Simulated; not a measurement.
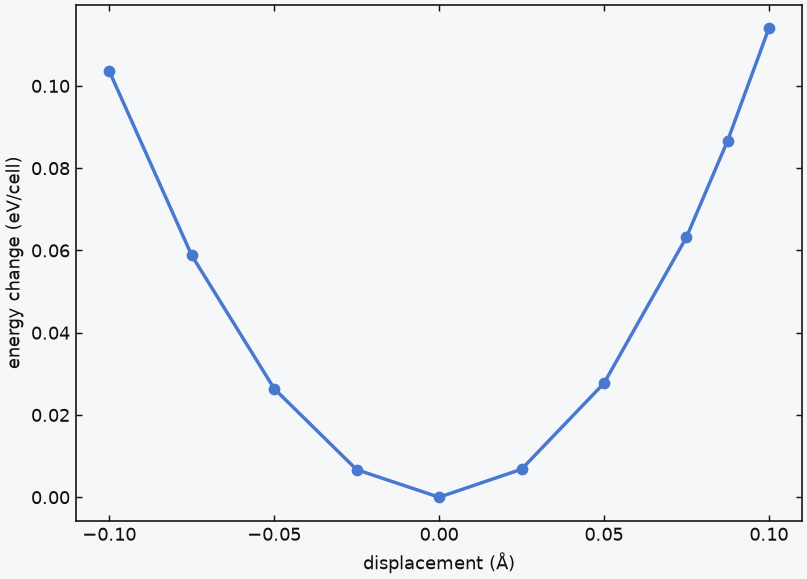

How it was computed, with an electronic-structure code: one atom of a crystal moved along a line, all else fixed, by plane-wave density functional theory with PAW datasets, free energies less that of the undisturbed cell; scalar-relativistic. Level: LDA, no spin polarisation.

| setting | value |
| --- | --- |
| wave cutoff | 420 eV |
| k mesh | 10×10×10 |
| occupations | Gaussian |
| smearing width | 0.05 eV |
| k shift | (0, 0, 0) (mesh steps) |
| start | as given |
| moved atom | 1 |
| direction | (0, −0.6154, −0.7882) (Cartesian unit vector) |

The given structure:
```xyz
6
Lattice="-2.0001 2.0001 5.1237 2.0001 -2.0001 5.1237 2.0001 2.0001 -5.1237" Properties=species:S:1:pos:R:3 pbc="T T T"
Sn    0.0000    2.0001    2.5618
Sn    0.0000    0.0000    0.0000
O     0.0000    0.0000    8.1623
O     0.0000    2.0001    4.6469
O     0.0000    0.0000    2.0851
O     0.0000    2.0001    0.4767
```

Caption: Energy change against displacement for SnO₂, space group I4_1/amd (No. 141).

The energy rises on both sides of the starting structure, which is therefore the lowest of these points. The energy change is 0.1036 eV/cell at displacement −0.1000 Å and 0.1140 eV/cell at 0.1000 Å; the lowest computed point is at displacement 0.0000 Å (0.0000 eV/cell), and no other minimum shows. The harmonic force constant k (E = k x²/2 near the start) is 21.6 eV/Å².

Caveats: reference crystal is not relaxed.

Time and hardware: 10 of the runs behind this (LDA single point; inputs of 6 atoms) took 6.9 to 59 s of wall time each (median 32 s), on 2 threads of Arm Neoverse V2 or virtual AMD Turin (Zen 5). Launch command: `dft run input.yaml --threads 2 --pin off --max-ram 5120MiB --backend cpu --events-out ev --progress --plain --runs-dir out`. The hosts were shared, so the times are rough. The program was a development build.
